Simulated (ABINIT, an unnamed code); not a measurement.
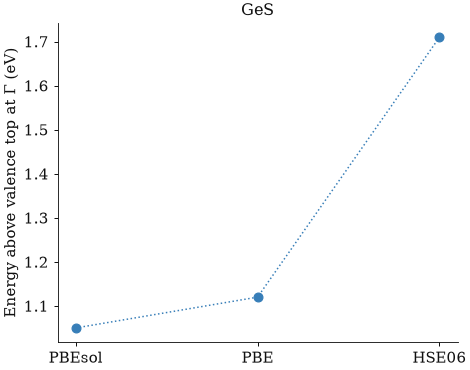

Lowest conduction level at Γ, counted from the valence-band top at Γ, by several methods on one cell of GeS, space group Pnma, 8 atoms in the cell; a = 10.48 Å, b = 3.65 Å, c = 4.30 Å, α = 90.00°, β = 90.00°, γ = 90.00°. All runs are without spin-orbit coupling and carry no moments.

How do the methods rank at Γ?

From low to high: PBEsol 1.05, PBE 1.12, HSE06 1.71 eV.

| method | program | Γ (eV) |
| --- | --- | --- |
| PBEsol | ABINIT | 1.05 |
| PBE | ABINIT | 1.12 |
| HSE06 | unnamed code | 1.71 |

Settings. PBEsol: JTH PAW PBE v2.0, 3×6×5 k mesh, 599 eV cutoff, Fermi-Dirac smearing of 0.05 eV (ABINIT). PBE: JTH PAW PBE v2.0, 3×7×6 k mesh, 599 eV cutoff, Fermi-Dirac smearing of 0.05 eV (ABINIT 10.8.3 (patched build)). HSE06: unnamed-code PAW, 2×6×4 k mesh, 420 eV cutoff, Fermi-Dirac smearing of 0.05 eV (unnamed code).

These are three of the 4 methods that were run on this cell. The runs come from different programs and meshes, which adds differences of its own. Spin-orbit coupling is left out, which matters for Ge. PBEsol and HSE06: the PAW data sets were made with another functional. LDA, GGA and most meta-GGA functionals understate gaps. HSE06: the k mesh is thin for exact exchange.

Wall time with 8 atoms in the input: HSE06 band structure in the unnamed code, 3.3 min on one NVIDIA H100 GPU, with 2 threads of AMD EPYC 7R13 (Zen 3). Time covers all that its run computed. The hosts were shared with other jobs. The unnamed code was a development build.
